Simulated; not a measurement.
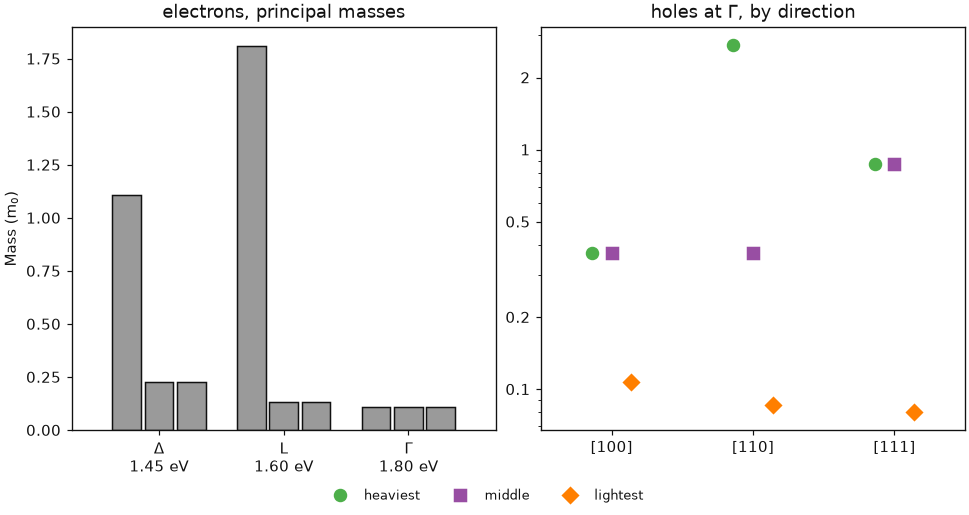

Effective masses at the band extrema of zincblende GaP, space group F-43m, 2 atoms in the primitive cell, in a cell relaxed beforehand (cubic a = 5.439 Å), in units of the free-electron mass, from finite differences of the levels. Left, the three principal masses of each conduction valley, with its energy above the valence top; right, the masses of the bands that meet at the valence top. Δ is the valley on the line from Γ to X.

Level of theory: PBEsol, all-electron LAPW, no spin polarisation, no spin-orbit coupling, 8×8×8 k mesh.

What are the masses of the lowest valley?

It lies at Δ, 1.45 eV above the valence top, with one mass of 1.11 and two of 0.224. Its 6 equivalent valleys give a density-of-states mass N^(2/3) (m1 m2 m3)^(1/3) = 1.26, and averaged over them a conductivity mass 3/(1/m1 + 1/m2 + 1/m3) = 0.306.

How do the hole masses depend on direction?

Along [100] 0.37, 0.37 and 0.107; along [110] 2.73, 0.369 and 0.0859; along [111] 0.873, 0.873 and 0.0805.

| valley | energy (eV) | valleys | m1 | m2 | m3 |
| --- | --- | --- | --- | --- | --- |
| Δ | 1.45 | 6 | 1.11 | 0.224 | 0.224 |
| L | 1.60 | 4 | 1.81 | 0.132 | 0.132 |
| Γ | 1.80 | 1 | 0.111 | 0.111 | 0.111 |

Measured GaP has its conduction bottom near X; the order of its valleys hangs on the functional and the volume. LDA, GGA and most meta-GGA functionals understate gaps. Without spin-orbit coupling the bands that meet at the top aren't the heavy and light holes of experiment. An understated gap makes light masses too light.

The run behind this (2 atoms in its input) took 19 s (wall time) on one thread of Arm Neoverse V1, with a peak memory of 0.28 GiB. Launch command: `dft run input.yaml --threads 1 --pin off --max-ram 3072MiB --backend cpu --events-out ev --progress --plain --runs-dir out`. The host was shared, so the time is rough. The program was a development build.
